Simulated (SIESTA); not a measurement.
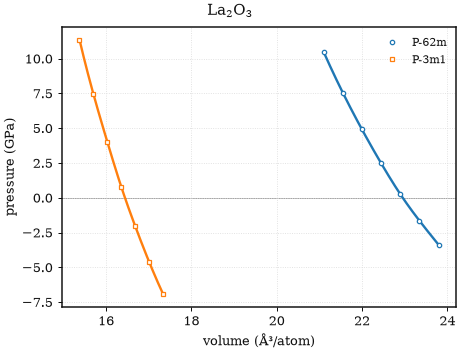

The picture above shows the pressure against volume, with one curve for each structure, for La₂O₃.

Computed with SIESTA 5.4.2: DFT in numerical atomic orbitals with pseudopotentials, no spin polarisation; energies at scaled volumes of the given cell, shape and fractions fixed, counted from the fit's minimum, third-order Birch-Murnaghan fit. Level: LDA.

- occupations: Fermi–Dirac
- smearing width: 0.05 eV
- potentials: PseudoDojo 0.4 standard, converted to PSML, two zetas on semicore shells

Settings that differ: P-62m: k mesh 4×4×6; P-3m1: k mesh 6×6×4.

Tabulate the plotted points.

P-62m:
```
volume (Å³/atom)  pressure (GPa)
           21.10           10.49
           21.55            7.56
           22.00            4.92
           22.45            2.49
           22.89            0.27
           23.34           -1.64
           23.79           -3.37
```

P-3m1:
```
volume (Å³/atom)  pressure (GPa)
           15.38           11.38
           15.70            7.46
           16.03            4.01
           16.36            0.78
           16.68           -2.05
           17.01           -4.62
           17.34           -6.93
```

Caveats: mulliken charges of long orbitals; potentials made for another functional; the atomic fractions, and in a volume scan the shape, are frozen while scaling, which makes layered, chain and framework solids too stiff.

Timing: of two timed runs behind this (LDA equation of state; inputs of 5 atoms), the shorter needed 12 min of wall time and the longer 39 min, on one thread of Arm Neoverse V1 or Intel Xeon at 2.5 GHz (Skylake/Cascade Lake). The hosts were shared, so the times are rough.
